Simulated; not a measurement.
**Single-point calculation of TaN (part 2 of 2)**

Continued. System: TaN (Fm-3m, 32 atoms in the cell). Method: DFT PBE, scalar-relativistic, plane waves, PAW, no spin polarisation; cutoff 420 eV, 4×4×4 k-mesh, Gaussian smearing of 0.1 eV. The structure derives from an entry of the Crystallography Open Database. It belongs to a series of runs on one base structure; here: the perfect crystal in a cell of 32 atoms.

**Output, continued**
```
  k-point 2: bands = ["-48.0857", "-48.0423", "-48.0423", "-48.0423", "-48.0423", "-48.0355", "-48.0355", "-48.0355", "-48.0355", "-48.0288", "-48.0288", "-48.0288", "-48.0288", "-48.0207", "-48.0180", "-48.0180", "-15.0184", "-15.0184", "-15.0121", "-14.9757", "-14.9757", "-14.9757", "-14.9757", "-14.9298", "-14.9298", "-14.9298", "-14.9298", "-14.8820", "-14.8820", "-14.8820", "-14.8820", "-14.7203", "-14.7203", "-14.7203", "-14.7203", "-14.6289", "-14.6289", "-14.6159", "-14.6159", "-14.6022",
      "-14.6022", "-14.6003", "-14.6003", "-14.6003", "-14.6003", "-14.5869", "-14.5869", "-14.5869", "-14.5869", "-14.4621", "-14.4621", "-14.4621", "-14.4621", "-14.4210", "-14.4210", "-14.4210", "-14.4210", "-14.4091", "-14.4091", "-14.4091", "-14.4091", "-14.3728", "-14.3517", "-14.3517", "2.7808", "3.9324", "3.9716", "3.9716", "4.6173", "4.6173", "4.6173", "4.6173", "4.9043", "4.9043", "4.9043", "4.9043", "4.9596", "4.9596", "4.9596", "4.9596",
      "12.2050", "12.2050", "12.2050", "12.2050", "12.4959", "12.4959", "12.4959", "12.4959", "12.6712", "12.6712", "12.6712", "12.6712", "14.2070", "14.2070", "14.2070", "14.2070", "14.3698", "14.3698", "14.3698", "14.3698", "14.4528", "14.4528", "14.4528", "14.4528", "14.4780", "14.6860", "14.6860", "14.6860", "14.6860", "14.6955", "14.6955", "14.6955", "14.6955", "14.7470", "14.7470", "15.0627", "15.0627", "15.0627", "15.0627", "15.5914",
      "15.5914", "16.1192", "16.2776", "16.2776", "16.7260", "16.7451", "16.7451", "17.3494", "17.3494", "17.4401", "17.4401", "19.1471", "19.7917", "19.7917", "20.5475", "20.5475", "20.5475", "20.5475", "21.5412", "21.6023", "21.6023", "21.6023", "21.6023", "21.8715", "21.8715", "21.8715", "21.8715", "22.0088", "22.0088", "22.0088", "22.0088", "22.1095", "22.2950", "22.2950", "22.2950", "22.2950", "22.4062", "22.4062", "22.4062", "22.4062",
      "23.1732", "23.1732", "23.1732", "23.1732", "23.1785", "23.1785", "23.1785", "23.1785", "23.2587", "23.2587", "23.2587", "23.2587", "23.3297", "23.3997", "23.8971", "23.8971"]
  k-point 5: bands = ["-48.0666", "-48.0519", "-48.0519", "-48.0519", "-48.0519", "-48.0398", "-48.0354", "-48.0354", "-48.0354", "-48.0354", "-48.0193", "-48.0193", "-48.0193", "-48.0193", "-48.0179", "-48.0179", "-15.1319", "-15.1319", "-15.1319", "-15.1319", "-14.9065", "-14.9065", "-14.8572", "-14.8572", "-14.8572", "-14.8572", "-14.8474", "-14.8133", "-14.8133", "-14.8133", "-14.8133", "-14.7526", "-14.7526", "-14.7526", "-14.7526", "-14.7452", "-14.7452", "-14.6328", "-14.6328", "-14.5972",
      "-14.5972", "-14.5972", "-14.5972", "-14.5839", "-14.5295", "-14.5295", "-14.4913", "-14.4913", "-14.4913", "-14.4913", "-14.4576", "-14.4576", "-14.4576", "-14.4576", "-14.4440", "-14.4440", "-14.4440", "-14.4440", "-14.4257", "-14.4257", "-14.4201", "-14.4201", "-14.4201", "-14.4201", "3.5282", "3.9929", "3.9929", "3.9929", "3.9929", "4.0537", "4.4251", "4.4251", "4.5986", "4.5986", "4.5986", "4.5986", "5.4615", "5.4615", "5.4615", "5.4615",
      "11.3340", "11.3340", "11.3340", "11.3340", "13.2960", "13.2960", "13.2960", "13.2960", "13.3483", "13.6547", "13.6547", "13.6547", "13.6547", "13.9578", "13.9578", "13.9578", "13.9578", "14.0370", "14.0370", "14.0370", "14.0370", "14.0422", "14.3641", "14.3641", "14.6384", "14.6384", "14.6560", "14.6560", "14.6560", "14.6560", "14.7172", "14.7172", "14.7172", "14.7172", "14.8036", "14.8036", "16.0404", "16.0404", "16.0404", "16.0404",
      "16.0445", "16.0445", "16.0445", "16.0445", "16.5525", "16.5525", "16.6655", "16.6655", "16.8139", "18.0179", "18.0744", "18.0744", "18.0744", "18.0744", "19.8350", "19.8350", "21.2546", "21.2546", "21.2546", "21.2546", "21.2799", "21.2799", "21.2799", "21.2799", "21.8871", "21.8871", "22.0207", "22.5739", "22.5739", "22.6187", "22.6187", "22.6187", "22.6187", "22.7529", "22.7529", "22.7529", "22.7529", "22.7820", "22.9113", "22.9113",
      "22.9113", "22.9113", "23.0296", "23.0296", "23.0296", "23.0296", "23.1025", "23.1759", "23.1759", "23.1759", "23.1759", "23.2963", "23.2963", "23.2963", "23.2963", "23.9434"]
```

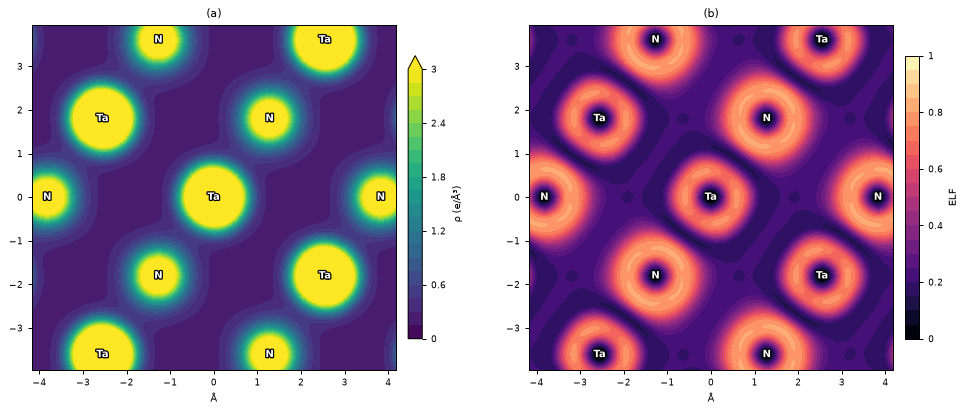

**Figure 1.** (a) valence pseudo-density; (b) electron localisation function on the (010) plane of the calculation cell. The section cuts through Ta and N sites. Ta–N (2.21 Å): ρ is about 0.53 e/Å³ halfway; the ELF is about 0.15 at the midpoint (a polar contact without a shared pair, in a metal). Ta–Ta (3.12 Å): ρ is about 0.23 e/Å³ halfway; the ELF is about 0.20 at the midpoint; no localised pair between them. Away from the nuclei the density in this plane falls to 0.16 e/Å³ at its lowest. The strong features right at Ta lie inside the PAW spheres (semicore, d or f shells) and say nothing about bonding. In a PAW calculation such maps are meaningful between the atoms, not at the nuclei.

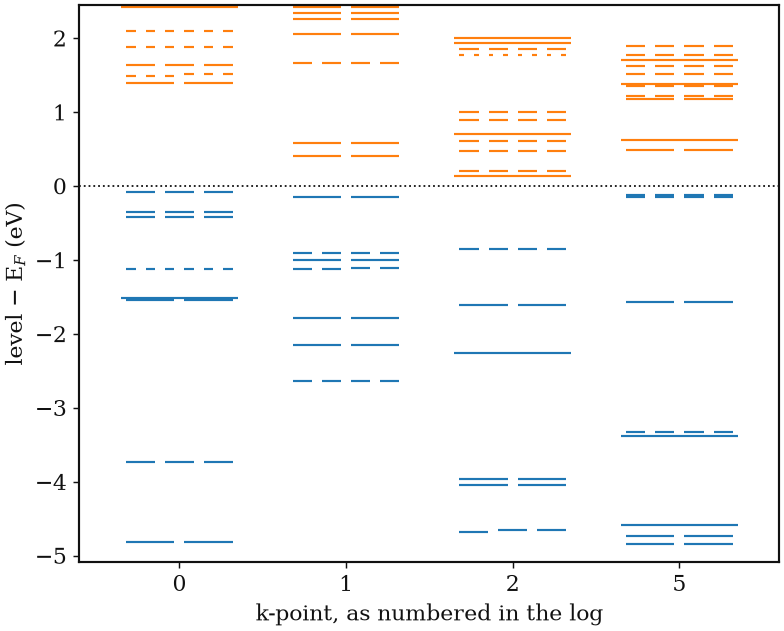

**Figure 2.** Kohn–Sham levels near the Fermi level (dotted) at the few k-points that the log prints; levels within 0.02 eV of each other stand side by side. The system is metallic on the full mesh.

The run was set up as follows.

**The input**
```yaml
crystal:
  lattice:
    - [-4.4172695543, -4.4172695543, 4.4172695543]
    - [4.4172695543, -4.4172695543, -4.4172695543]
    - [4.4172695543, 4.4172695543, 4.4172695543]
  atoms:
    - { symbol: Ta, position: [0.25, 0.75, 0.5] }
    - { symbol: Ta, position: [0.0, 0.75, 0.75] }
    - { symbol: Ta, position: [0.5, 0.5, 0.5] }
    - { symbol: Ta, position: [0.25, 0.5, 0.75] }
    - { symbol: Ta, position: [0.0, 0.5, 0.0] }
    - { symbol: Ta, position: [0.75, 0.75, 0.0] }
    - { symbol: Ta, position: [0.5, 0.75, 0.25] }
    - { symbol: Ta, position: [0.0, 0.0, 0.5] }
    - { symbol: Ta, position: [0.75, 0.25, 0.5] }
    - { symbol: Ta, position: [0.5, 0.25, 0.75] }
    - { symbol: Ta, position: [0.25, 0.25, 0.0] }
    - { symbol: Ta, position: [0.0, 0.25, 0.25] }
    - { symbol: Ta, position: [0.75, 0.5, 0.25] }
    - { symbol: Ta, position: [0.75, 0.0, 0.75] }
    - { symbol: Ta, position: [0.5, 0.0, 0.0] }
    - { symbol: Ta, position: [0.25, 0.0, 0.25] }
    - { symbol: "N", position: [0.25, 0.0, 0.75] }
    - { symbol: "N", position: [0.0, 0.0, 0.0] }
    - { symbol: "N", position: [0.5, 0.75, 0.75] }
    - { symbol: "N", position: [0.25, 0.75, 0.0] }
    - { symbol: "N", position: [0.0, 0.75, 0.25] }
    - { symbol: "N", position: [0.75, 0.0, 0.25] }
    - { symbol: "N", position: [0.5, 0.0, 0.5] }
    - { symbol: "N", position: [0.0, 0.25, 0.75] }
    - { symbol: "N", position: [0.75, 0.5, 0.75] }
    - { symbol: "N", position: [0.5, 0.5, 0.0] }
    - { symbol: "N", position: [0.25, 0.5, 0.25] }
    - { symbol: "N", position: [0.0, 0.5, 0.5] }
    - { symbol: "N", position: [0.75, 0.75, 0.5] }
    - { symbol: "N", position: [0.75, 0.25, 0.0] }
    - { symbol: "N", position: [0.5, 0.25, 0.25] }
    - { symbol: "N", position: [0.25, 0.25, 0.5] }
basis:
  ecutwfc: 420
  xc_grid: 2
kpoints:
  mp_grid: { grid: [4, 4, 4], shift: [0.5, 0.5, 0.5] }
hamiltonian:
  xc: pbe
scf:
  occupations: { method: gaussian, width: 0.1 }
output:
  forces: true
  stress: true
  eigenvalues: true
  write_density: true
  write_potential: true
  elf: true
  volumetric_format: npy
```

Launch command:
```bash
dft run input.yaml --threads 4 --pin off --max-ram 10240MiB --backend cpu --events-out ev --progress --plain --runs-dir out
```

**Results in brief**

| quantity | value |
| --- | --- |
| outcome | converged |
| space group (tolerance 0.01 Å) | Fm-3m (225) |
| electrons treated | 288 |
| free energy | −165086.6102 eV |
| Fermi energy | 21.400 eV |
| gap on the k-point mesh | none (metallic) |
| pressure | 0.00 GPa |
| largest force (length of the vector) | under 0.001 eV/Å |
| hardware | 4 threads of AMD EPYC (Zen 5), 32 GiB of memory available, shared host |
| wall time | 2.9 s (CPU time 11 s) |
| peak memory | 1.5 GiB |

**Notes**

Spin–orbit coupling is left out, which matters for Ta.
